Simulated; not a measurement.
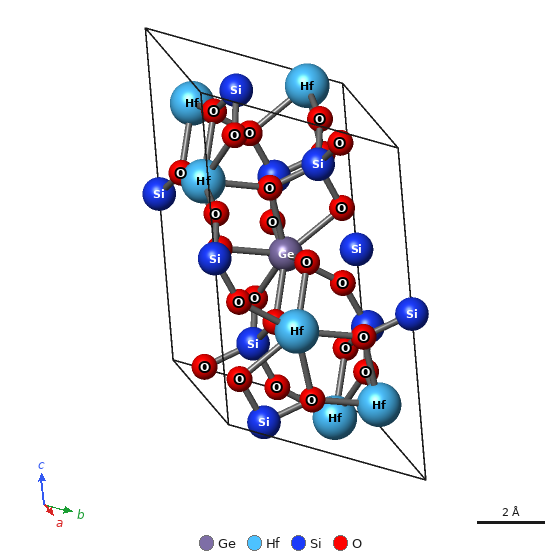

Ball-and-stick drawing of the structure, looking slightly off an axis. The supercell is outlined; an atom on or near a face, edge or corner is repeated at each equivalent position. The host is HfSiO₄, in a cell of 36 sites, and the cell is neutral.

What imperfection does the supercell contain?

Answer. Germanium on a hafnium site (a substitutional impurity). It is bonded to eight O at about 2.1 to 2.2 Å. Not all metal-metal contacts are counted.

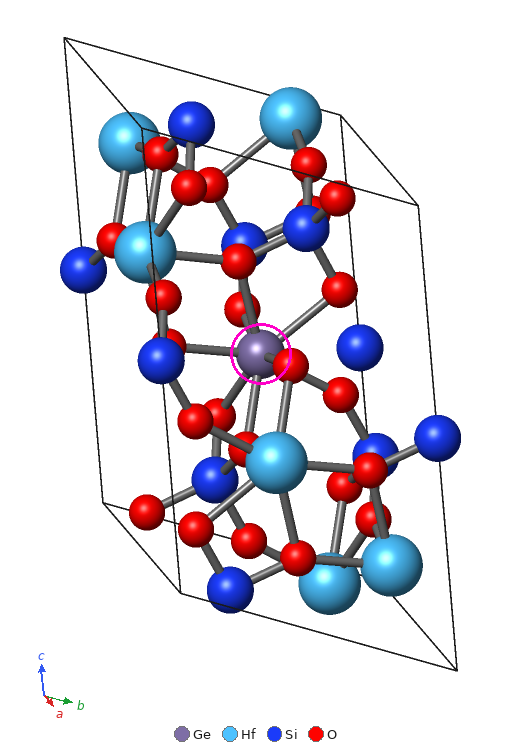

The same cell with a ring at the defect's site.

The atoms were relaxed in the host's cell with DFT PBEsol, scalar-relativistic, plane waves, PAW.

The PBEsol relaxation behind this (36 atoms in its input) needed 18 s (wall time) on 8 threads of Arm Neoverse V2, with a peak memory of 1.6 GiB. The machine was shared, and the program was a development build.
